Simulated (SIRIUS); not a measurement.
System: rocksalt MgSe, space group Fm-3m, 2 atoms in the primitive cell.

Space group Fm-3m (No. 225). a = 5.451 Å, b = 5.451 Å, c = 5.451 Å, α = 90.00°, β = 90.00°, γ = 90.00°
```
atom  site  symmetry       x       y       z
  Se    4b      m-3m  0.5000  0.0000  0.0000
  Mg    4a      m-3m  0.0000  0.0000  0.0000
```

SIRIUS 7.12.0; PBEsol, all-electron FP-LAPW, no spin polarisation, no spin-orbit coupling, 8×8×8 k mesh, Fermi-Dirac smearing of 0.05 eV.

What will the band structure and density of states look like? The path is Γ–X–W–K–Γ–L–U–W–L–K.

A semiconductor. The gap along this path is 1.78 eV and indirect, from the valence-band top at Γ to the conduction-band bottom at X; the smallest direct gap is 2.50 eV, at Γ. Three bands meet at the valence-band top at Γ: it is triply degenerate (spin aside). The top valence band spans 2.6 eV and the lowest conduction band 3.5 eV. The direct gaps are 4.30 eV at L, 3.58 eV at X and 2.50 eV at Γ.

Spin-orbit coupling is left out, which matters for Se. LDA, GGA and most meta-GGA functionals understate gaps.

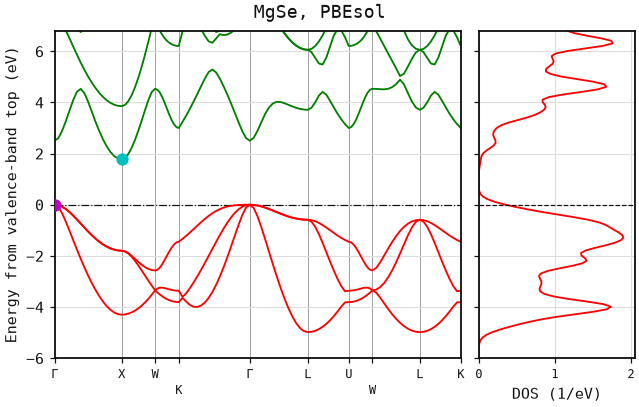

Band structure and density of states. Energies are counted from the top of the valence band. The path runs straight from each named point to the next. The DOS curve is built from the levels of the k mesh with Gaussians 0.55 eV wide, which also blur the band edges; ripples of that width can come from the mesh.

Timing: the PBEsol band structure behind this (2 atoms in its input) took 52 s of wall time on one thread of Arm Neoverse V1. The host was shared, so the time is rough.
